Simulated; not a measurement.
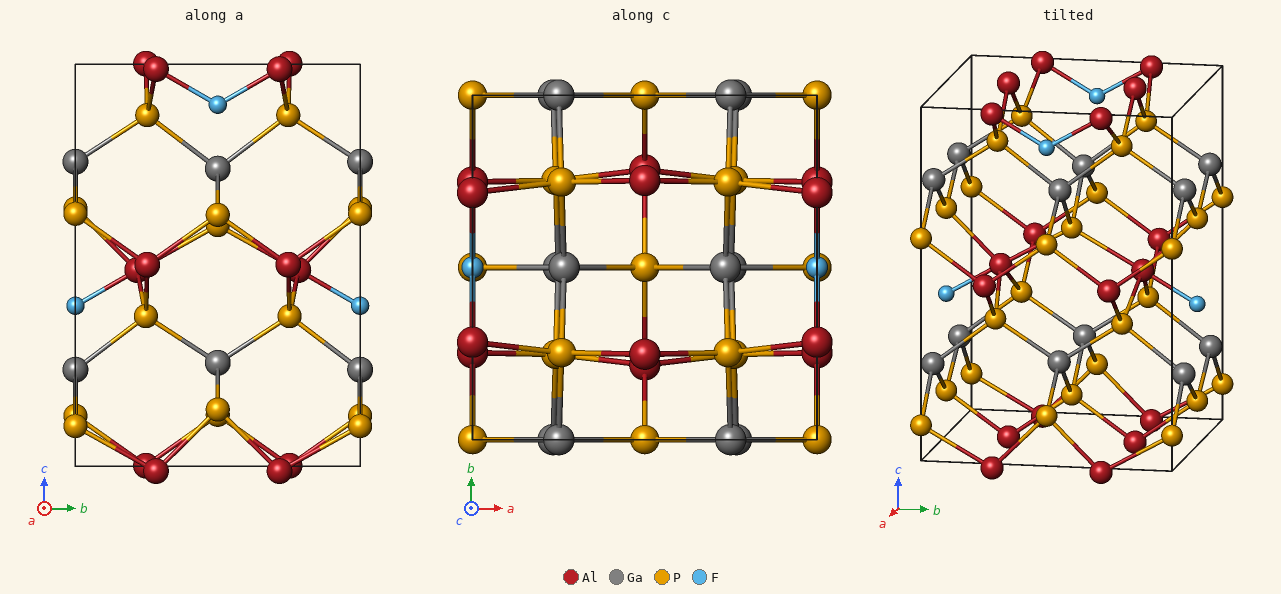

View along the a axis, along the c axis and slightly off an axis, drawn as a ball-and-stick model. The conventional unit cell is drawn as a box.

The lattice constants are a = 7.79 Å, b = 7.79 Å, c = 11.00 Å, α = 90.00°, β = 90.00°, γ = 90.00°.

The composition is Al4Ga4P8F.

> Give the crystal system and centring.

Body-centred orthorhombic.

> Describe the coordination of P.

Two Al and two Ga in a distorted tetrahedral arrangement (about 2.4 to 2.5 Å to Al, 2.3 to 2.4 Å to Ga).

> What is the coordination of Ga?

Each Ga has four P in a tetrahedral arrangement at about 2.3 to 2.4 Å.

> What kind of network do the bonds form?

The bonds build a three-dimensional framework.

Its origin is a structure listed in the Materials Project, repeated into a supercell with a point defect put in. Later steps of the study changed the cell or its atoms. The atoms were relaxed in a fixed cell with the program, DFT PBE, scalar-relativistic, plane waves, PAW.

Timing: the PBE relaxation behind this (17 atoms in its input) took 2.2 min on 4 threads of Arm Neoverse V1, with a peak memory of 1 GiB. The host was shared with other jobs. The program was a development build.
